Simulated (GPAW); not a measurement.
# Na2Te (Fm-3m) in GPAW: reference runs

How does Na2Te come out in PBE? The cell is run as given and disturbed.

Everything below comes from runs of GPAW 26.7.0. Logs are shortened: lines on timing, memory, paths and dates and some standing lists are left out, and cuts for length are marked. The log counts tension as positive stress, the text compression.

## 1. Starting point

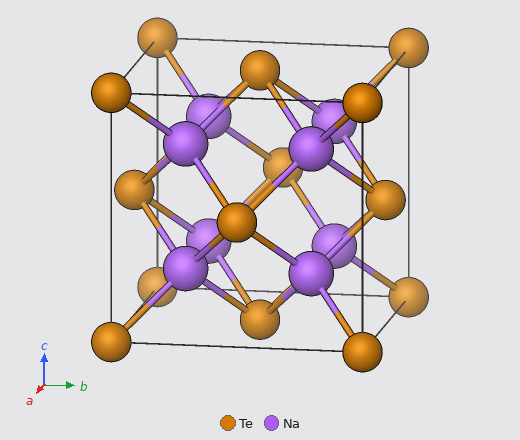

The structure, seen slightly off an axis (tellurium orange, sodium purple).

## 2. Single point, PBE

The input, run.py:

```python
from ase import Atoms
from ase.dft.bandgap import bandgap
from ase.io import write
from ase.units import Bohr, GPa
from gpaw import GPAW, PW
from gpaw.elf import elf_from_dft_calculation

atoms = Atoms(['Te', 'Na', 'Na'],
              cell=[[0.0, 3.657, 3.657],
                    [3.657, 0.0, 3.657],
                    [3.657, 3.657, 0.0]],
              scaled_positions=[[0.0, 0.0, 0.0],
                                [0.75, 0.75, 0.75],
                                [0.25, 0.25, 0.25]],
              pbc=True)

calc = GPAW(mode=PW(800),
            xc='PBE',
            kpts={'size': (6, 6, 6), 'gamma': True},
            occupations={'name': 'fermi-dirac', 'width': 0.05},
            nbands=20,
            convergence={'density': 1e-05, 'energy': 1e-05},
            maxiter=150,
            txt='gpaw.txt')
atoms.calc = calc
energy = atoms.get_potential_energy()
forces = atoms.get_forces()
stress = atoms.get_stress()
calc.write('gs.gpw')
write('result.traj', atoms)
print(f'Energy: {energy:.6f} eV')
print('Forces (eV/A):')
print(forces.round(4))
print('Stress (GPa):', (stress / GPa).round(3))
print('Fermi level:', round(calc.get_fermi_level(), 4), 'eV')
print(f'Gap: {bandgap(calc)[0]:.4f} eV, direct: {bandgap(calc, direct=True)[0]:.4f} eV')

# fields on the real-space grid
write('density.cube', atoms, data=calc.get_pseudo_density() * Bohr**3)
write('potential.cube', atoms, data=calc.get_electrostatic_potential())
write('elf.cube', atoms, data=elf_from_dft_calculation(calc).data)
```

Potentials or basis: GPAW PAW data sets (gpaw-data 1.2.1), pw.

Launch:

```
> OMP_NUM_THREADS=1 python run.py
```

gpaw.txt:

```text
__  _  _
 | _ |_)|_||  |
 |__||  | ||/\| - 26.7.0

Input parameters:
  mode=PW(ecut=800.0),
  convergence={'density': 1e-05, 'energy': 1e-05},
  kpts=MonkhorstPack(size=(6, 6, 6), gamma=True),
  maxiter=150,
  nbands=20,
  occupations=Occupations(name='fermi-dirac', width=0.05),
  xc=XC(name='PBE')

Diagonalizing LCAO Hamiltonian
Converting LCAO to pw mode

                        Na

             Na

       Te

Atoms  # Å, Bohr magnetons
|   | symbol |        x |        y |        z |    initial magnetic moments |
|---|--------|----------|----------|----------|-----------------------------|
| 0 |     Te | 0.000000 | 0.000000 | 0.000000 | ( 0.0000,  0.0000,  0.0000) |
| 1 |     Na | 5.485500 | 5.485500 | 5.485500 | ( 0.0000,  0.0000,  0.0000) |
| 2 |     Na | 1.828500 | 1.828500 | 1.828500 | ( 0.0000,  0.0000,  0.0000) |

Unit cell  # Å
| periodic |        x |        y |        z |  lengths |    angles |
|----------|----------|----------|----------|----------|-----------|
|      yes | 0.000000 | 3.657000 | 3.657000 | 5.171779 | 60.000000 |
|      yes | 3.657000 | 0.000000 | 3.657000 | 5.171779 | 60.000000 |
|      yes | 3.657000 | 3.657000 | 0.000000 | 5.171779 | 60.000000 |

Number of symmetries: 48
Symmetry operations  # r_c * U_cc + t_c -> r_c
|    | kind |            matrix            |
|----|------|------------------------------|
|  0 |  σ   |  1, 0, 0,  1, 0,-1,  1,-1, 0 |
|  1 |  C2  |  1, 0, 0,  1,-1, 0,  1, 0,-1 |
|  2 |  E   |  1, 0, 0,  0, 1, 0,  0, 0, 1 |
|  3 |  σ   |  1, 0, 0,  0, 0, 1,  0, 1, 0 |
|  4 |  C4  |  1, 0,-1,  1, 0, 0,  1,-1, 0 |
|  5 |  S6  |  1, 0,-1,  1,-1, 0,  1, 0, 0 |
|  6 |  σ   |  1, 0,-1,  0, 1,-1,  0, 0,-1 |
|  7 |  C3  |  1, 0,-1,  0, 0,-1,  0, 1,-1 |
|  8 |  S6  |  1,-1, 0,  1, 0, 0,  1, 0,-1 |
|  9 |  C4  |  1,-1, 0,  1, 0,-1,  1, 0, 0 |
| 10 |  C3  |  1,-1, 0,  0,-1, 1,  0,-1, 0 |
| 11 |  σ   |  1,-1, 0,  0,-1, 0,  0,-1, 1 |
| 12 |  σ   |  0, 1, 0,  1, 0, 0,  0, 0, 1 |
| 13 |  C4  |  0, 1, 0,  0, 1,-1, -1, 1, 0 |
| 14 |  C3  |  0, 1, 0,  0, 0, 1,  1, 0, 0 |
| 15 |  S6  |  0, 1, 0, -1, 1, 0,  0, 1,-1 |
| 16 |  C2  |  0, 1,-1,  1, 0,-1,  0, 0,-1 |
| 17 |  σ   |  0, 1,-1,  0, 1, 0, -1, 1, 0 |
| 18 |  S4  |  0, 1,-1,  0, 0,-1,  1, 0,-1 |
| 19 |  C4  |  0, 1,-1, -1, 1, 0,  0, 1, 0 |
| 20 |  C3  |  0, 0, 1,  1, 0, 0,  0, 1, 0 |
| 21 |  σ   |  0, 0, 1,  0, 1, 0,  1, 0, 0 |
| 22 |  S6  |  0, 0, 1,  0,-1, 1, -1, 0, 1 |
| 23 |  C4  |  0, 0, 1, -1, 0, 1,  0,-1, 1 |
| 24 |  S4  |  0, 0,-1,  1, 0,-1,  0, 1,-1 |
| 25 |  C3  |  0, 0,-1,  0, 1,-1,  1, 0,-1 |
| 26 |  C2  |  0, 0,-1,  0,-1, 0, -1, 0, 0 |
| 27 |  S6  |  0, 0,-1, -1, 0, 0,  0,-1, 0 |
| 28 |  S4  |  0,-1, 1,  1,-1, 0,  0,-1, 0 |
| 29 |  C4  |  0,-1, 1,  0, 0, 1, -1, 0, 1 |
| 30 |  C2  |  0,-1, 1,  0,-1, 0,  1,-1, 0 |
| 31 |  σ   |  0,-1, 1, -1, 0, 1,  0, 0, 1 |
| 32 |  C3  |  0,-1, 0,  1,-1, 0,  0,-1, 1 |
| 33 |  S6  |  0,-1, 0,  0, 0,-1, -1, 0, 0 |
| 34 |  S4  |  0,-1, 0,  0,-1, 1,  1,-1, 0 |
| 35 |  C2  |  0,-1, 0, -1, 0, 0,  0, 0,-1 |
| 36 |  C2  | -1, 1, 0,  0, 1, 0,  0, 1,-1 |
| 37 |  S6  | -1, 1, 0,  0, 1,-1,  0, 1, 0 |
| 38 |  S4  | -1, 1, 0, -1, 0, 1, -1, 0, 0 |
| 39 |  C3  | -1, 1, 0, -1, 0, 0, -1, 0, 1 |
[... 71 lines left out ...]
    |------|--------|-------------|----------|
    |   5s |  2.000 |     -15.089 |    1.180 |
    |   5p |  4.000 |      -5.955 |    1.196 |
    |    s |        |      12.123 |    1.180 |
    |    p |        |      21.256 |    1.196 |
    |    d |        |       0.000 |    1.238 |

    Using partial waves for Te as LCAO basis

  Na:
    name:    Sodium
    Z:       11.0
    valence: 7
    core:    4
    charge:  0.0  # [|e|]
    compensation charges:
      type: gauss
      rc: 0.37  # [Å]
      lmax: 2
    cutoffs:
      filter: 2.17  # [Å]
      core: 2.59  # [Å]
    projectors
    | kind |    occ | energy [eV] | rcut [Å] |
    |------|--------|-------------|----------|
    |   3s |  1.000 |      -2.744 |    1.201 |
    |   2p |  6.000 |     -28.672 |    1.217 |
    |   3p |  0.000 |      -0.743 |    1.217 |
    |    s |        |      24.468 |    1.201 |
    |    d |        |       0.000 |    1.238 |

    Using partial waves for Na as LCAO basis

Reference energy: -193627.904429  # eV

eigensolver:
  PPCG
  Converge bands: occupied
  niter=2

density mixing:
  MSR1-Mixer
  Pratt-step length: 0.05
  Maximum mixing coefficient: 0.75
  Old densities: 10
  SVD Regularization: 0.005
  Good broyden scale: 1.0
  Trust region scale: 1.0
  Backstep threshold: 4.0
  History deletion threshold: 6.0
  Fourier metric: weight=20.0, sigma=0.015

occupation numbers:
  Fermi-Dirac:
    width: 0.0500  # eV

poisson solver:
  ecut: 6400.0  # eV

xc functional:
  name: PBE with 2 nearest neighbor stencil

convergence criteria:
- Maximum integral of absolute [dens]ity change: 1e-05 electrons / valence electron
- Maximum [total energy] change in last 3 cyles: 1e-05 eV / valence electron
- Maximum integral of absolute [eigenst]ate change: 4e-08 eV^2 / valence electron
maximum number of iterations: 150

SCF iterations
|iter     | |      energy | eigst |  dens |
|---------|-|-------------|-------|-------|
|iter:   1| |   -8.770902 | -0.48 |       |
|iter:   2| |   -8.748238 | -2.64 | -1.23 |
|iter:   3| |   -8.660162 | -2.48 | -1.26 |
|iter:   4| |   -8.665166 | -3.80 | -1.80 |
|iter:   5| |   -8.666297 | -4.32 | -2.27 |
|iter:   6| |   -8.666346 | -5.59 | -3.13 |
|iter:   7| |   -8.666348c| -6.99 | -3.71 |
|iter:   8| |   -8.666348c| -8.54c| -4.71 |
|iter:   9| |   -8.666348c| -8.40c| -5.14c|

Converged in 9 steps
Energy contributions relative to reference atoms: (reference = -193627.904429)

Energy contributions:
  Kinetic:          14.220020
  Coulomb:         -13.904682
  Zero:              0.149387
  External:          0.000000
  Xc:               -9.131073
  Entropy:          -0.000000
  Spinorbit:         0.000000
  ----------------------------
  Free energy:      -8.666348
  Extrapolated:     -8.666348

dipole moment: (-31.124259, -31.124259, -31.124259)  # |e|*Ang

Fermi level: 1.600
Eigenvalues  # (at kpt = [0.000, 0.000, 0.000])
| band index |      eig [eV] | occ [0-2] |
|------------|---------------|-----------|
|          0 |       -22.432 |     2.000 |
|        ... |               |           |
|          2 |       -22.432 |     2.000 |
|          3 |       -22.414 |     2.000 |
|          4 |       -22.414 |     2.000 |
|          5 |       -22.414 |     2.000 |
|          6 |        -8.555 |     2.000 |
|          7 |         0.572 |     2.000 |
[... 8 lines left out ...]
|         16 |         9.442 |     0.000 |
|         17 |         9.442 |     0.000 |
|        ... |               |           |
|         19 |         9.561 |     0.000 |

Gap: 2.064 eV
Transition (v -> c):
  (s=0, k=0, n=9, [0.00, 0.00, 0.00]) -> (s=0, k=0, n=10, [0.00, 0.00, 0.00])
No difference between direct/indirect transitions

Forces  # eV/Ang
|        x |        y |        z |
|----------|----------|----------|
| -0.00000 | -0.00000 | -0.00000 |  # Te   0
|  0.00000 |  0.00000 | -0.00000 |  # Na   1
|  0.00000 |  0.00000 |  0.00000 |  # Na   2

Stress tensor  # eV/Ang^3
|         x |         y |         z |
|-----------|-----------|-----------|
| -0.000804 |  0.000000 | -0.000000 |
|  0.000000 | -0.000804 |  0.000000 |
| -0.000000 |  0.000000 | -0.000804 |

# Writing to gs.gpw (mode='')
```

stdout:

```text
Energy: -8.666348 eV
Forces (eV/A):
[[-0. -0. -0.]
 [ 0.  0. -0.]
 [ 0.  0.  0.]]
Stress (GPa): [-0.129 -0.129 -0.129  0.    -0.     0.   ]
Fermi level: 1.6 eV
Gap: 2.0637 eV, direct: 2.0637 eV
```

Run time: 30 s. Hardware: 1 thread of Arm Neoverse V2, shared host; peak memory 0.23 GiB.

What came out:

| Quantity | Value |
| --- | --- |
| Free energy | -8.6663 eV |
| Pressure | 0.1 GPa |
| Band gap on the k mesh | 2.06 eV, direct |

Levels at points of the mesh, in eV from the valence-band top:
| k point | band 8 | band 9 | band 10 | band 11 | band 12 | band 13 |
| --- | --- | --- | --- | --- | --- | --- |
| (0.00, 0.00, 0.00) | 0.00 | 0.00 | 0.00 | 2.06 | 5.72 | 5.72 |
| (0.50, 0.50, 0.00) | -1.64 | -0.59 | -0.59 | 3.07 | 4.11 | 7.69 |
| (0.50, 0.50, 0.50) | -1.78 | -0.19 | -0.19 | 3.46 | 5.48 | 5.48 |

Axes a, b and c in the maps are those of the conventional cell.

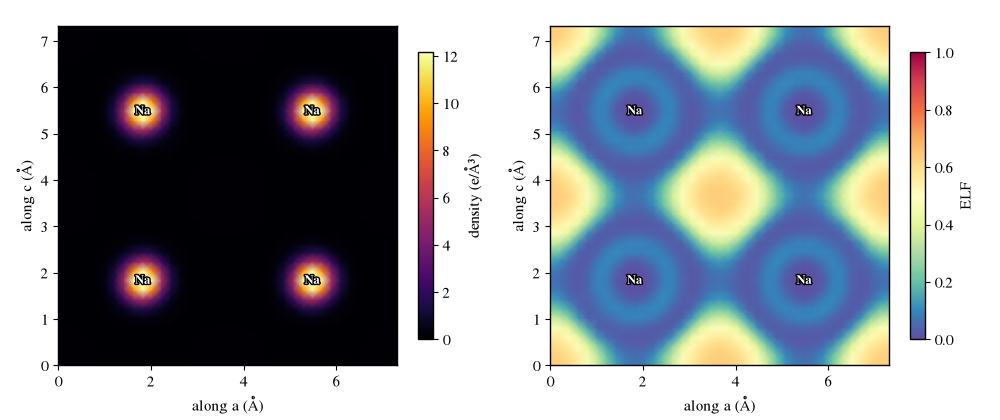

Density (left) and ELF (right) in the ac plane at y = 0.250 (fractional), which holds Na. Only atoms in the plane are labelled; the density scale stops at 12.15 e/Å³. Both are smooth PAW fields of the valence electrons: close to the nuclei they are not physical.

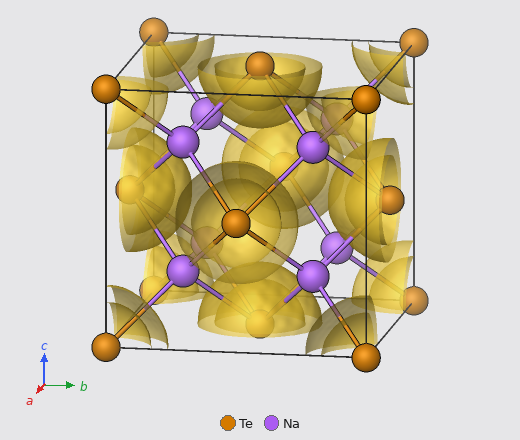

Surface of ELF = 0.69, just under the lower of the main maxima, in one cell; it is cut at the cell's faces.

Maxima of ELF: 0.76 beside Te, off the lines to its neighbours, 1.5 Å from Te; 0.75 on the Te–Na line, 1.4 Å from Te.

Caveat: spin-orbit coupling is left out, which moves the levels of the heavy elements. PBE gaps usually lie below the measured ones, often by a third to a half.

## 3. Single point, PBE (atoms moved at random, drawn with an rms of 0.05 Å)

Edit run.py of step 2 so:

```diff
@@ -3,5 +3,4 @@
 from ase.io import write
-from ase.units import Bohr, GPa
+from ase.units import GPa
 from gpaw import GPAW, PW
-from gpaw.elf import elf_from_dft_calculation
 
@@ -11,5 +10,5 @@
                     [3.657, 3.657, 0.0]],
-              scaled_positions=[[0.0, 0.0, 0.0],
-                                [0.75, 0.75, 0.75],
-                                [0.25, 0.25, 0.25]],
+              scaled_positions=[[-0.007935, 0.00414, -0.001356],
+                                [0.744005, 0.748161, 0.751655],
+                                [0.247925, 0.239806, 0.247615]],
               pbc=True)
@@ -36,6 +35 @@
 print(f'Gap: {bandgap(calc)[0]:.4f} eV, direct: {bandgap(calc, direct=True)[0]:.4f} eV')
-
-# fields on the real-space grid
-write('density.cube', atoms, data=calc.get_pseudo_density() * Bohr**3)
-write('potential.cube', atoms, data=calc.get_electrostatic_potential())
-write('elf.cube', atoms, data=elf_from_dft_calculation(calc).data)
```

Potentials or basis: GPAW PAW data sets (gpaw-data 1.2.1), pw.

Launch:

```
> OMP_NUM_THREADS=1 python run.py
```

gpaw.txt:

```text
__  _  _
 | _ |_)|_||  |
 |__||  | ||/\| - 26.7.0

Input parameters:
  mode=PW(ecut=800.0),
  convergence={'density': 1e-05, 'energy': 1e-05},
  kpts=MonkhorstPack(size=(6, 6, 6), gamma=True),
  maxiter=150,
  nbands=20,
  occupations=Occupations(name='fermi-dirac', width=0.05),
  xc=XC(name='PBE')

Diagonalizing LCAO Hamiltonian
Converting LCAO to pw mode

                        Na

             Na

       Te

Atoms  # Å, Bohr magnetons
|   | symbol |        x |         y |         z |    initial magnetic moments |
|---|--------|----------|-----------|-----------|-----------------------------|
| 0 |     Te | 0.010181 | -0.033977 | -0.013878 | ( 0.0000,  0.0000,  0.0000) |
| 1 |     Na | 5.484827 |  5.469629 |  5.456851 | ( 0.0000,  0.0000,  0.0000) |
| 2 |     Na | 1.782499 |  1.812190 |  1.783632 | ( 0.0000,  0.0000,  0.0000) |

Unit cell  # Å
| periodic |        x |        y |        z |  lengths |    angles |
|----------|----------|----------|----------|----------|-----------|
|      yes | 0.000000 | 3.657000 | 3.657000 | 5.171779 | 60.000000 |
|      yes | 3.657000 | 0.000000 | 3.657000 | 5.171779 | 60.000000 |
|      yes | 3.657000 | 3.657000 | 0.000000 | 5.171779 | 60.000000 |

Number of symmetries: 1
Symmetry operations  # r_c * U_cc + t_c -> r_c
|   | kind |            matrix            |
|---|------|------------------------------|
| 0 |  E   |  1, 0, 0,  0, 1, 0,  0, 0, 1 |

BZ-sampling:
  Number of BZ points: 216
  Number of IBZ points: 112

  Monkhorst-Pack size: [6, 6, 6]
[... 121 lines left out ...]
- Maximum [total energy] change in last 3 cyles: 1e-05 eV / valence electron
- Maximum integral of absolute [eigenst]ate change: 4e-08 eV^2 / valence electron
maximum number of iterations: 150

SCF iterations
|iter     | |      energy | eigst |  dens |
|---------|-|-------------|-------|-------|
|iter:   1| |   -8.768228 | -0.48 |       |
|iter:   2| |   -8.745484 | -2.64 | -1.23 |
|iter:   3| |   -8.657006 | -2.48 | -1.26 |
|iter:   4| |   -8.662005 | -3.80 | -1.80 |
|iter:   5| |   -8.663133 | -4.32 | -2.27 |
|iter:   6| |   -8.663182 | -5.60 | -3.13 |
|iter:   7| |   -8.663184c| -6.99 | -3.71 |
|iter:   8| |   -8.663184c| -8.53c| -4.71 |
|iter:   9| |   -8.663184c| -8.40c| -5.14c|

Converged in 9 steps
Energy contributions relative to reference atoms: (reference = -193627.904429)

Energy contributions:
  Kinetic:          14.261526
  Coulomb:         -13.937874
  Zero:              0.149368
  External:          0.000000
  Xc:               -9.136204
  Entropy:          -0.000000
  Spinorbit:         0.000000
  ----------------------------
  Free energy:      -8.663184
  Extrapolated:     -8.663184

dipole moment: (0.156603, 30.362073, -0.387578)  # |e|*Ang

Fermi level: 1.607
Eigenvalues  # (at kpt = [0.000, 0.000, 0.000])
| band index |      eig [eV] | occ [0-2] |
|------------|---------------|-----------|
|          0 |       -22.433 |     2.000 |
|        ... |               |           |
|          2 |       -22.431 |     2.000 |
|          3 |       -22.414 |     2.000 |
|          4 |       -22.414 |     2.000 |
|          5 |       -22.413 |     2.000 |
|          6 |        -8.555 |     2.000 |
|          7 |         0.555 |     2.000 |
[... 8 lines left out ...]
|         16 |         9.417 |     0.000 |
|         17 |         9.438 |     0.000 |
|        ... |               |           |
|         19 |         9.565 |     0.000 |

Gap: 2.047 eV
Transition (v -> c):
  (s=0, k=0, n=9, [0.00, 0.00, 0.00]) -> (s=0, k=0, n=10, [0.00, 0.00, 0.00])
No difference between direct/indirect transitions

Forces  # eV/Ang
|        x |        y |        z |
|----------|----------|----------|
| -0.07157 |  0.03356 | -0.04703 |  # Te   0
| -0.00714 | -0.02029 |  0.00956 |  # Na   1
|  0.07869 | -0.01327 |  0.03747 |  # Na   2

Stress tensor  # eV/Ang^3
|         x |         y |         z |
|-----------|-----------|-----------|
| -0.000897 | -0.000170 | -0.000077 |
| -0.000170 | -0.000907 | -0.000577 |
| -0.000077 | -0.000577 | -0.000902 |

# Writing to gs.gpw (mode='')
```

stdout:

```text
Energy: -8.663184 eV
Forces (eV/A):
[[-0.0716  0.0336 -0.047 ]
 [-0.0071 -0.0203  0.0096]
 [ 0.0787 -0.0133  0.0375]]
Stress (GPa): [-0.144 -0.145 -0.145 -0.092 -0.012 -0.027]
Fermi level: 1.6068 eV
Gap: 2.0472 eV, direct: 2.0472 eV
```

It took 3.1 min on 1 thread of Arm Neoverse V2, shared host; peak memory 0.49 GiB.

What came out:

```yaml
Free_energy: -8.6632 eV
Pressure: 0.1 GPa
Largest_force: 0.092 eV/Å
Band_gap_on_the_k_mesh: 2.05 eV, direct
```

Forces on the atoms (eV/Å):
```
Te  -0.072  0.034 -0.047
Na  -0.007 -0.020  0.010
Na   0.079 -0.013  0.037
```

Stress tensor (GPa, compression positive):
```
0.14 0.03 0.01
0.03 0.15 0.09
0.01 0.09 0.14
```

Caveat: spin-orbit coupling is left out, which moves the levels of the heavy elements.
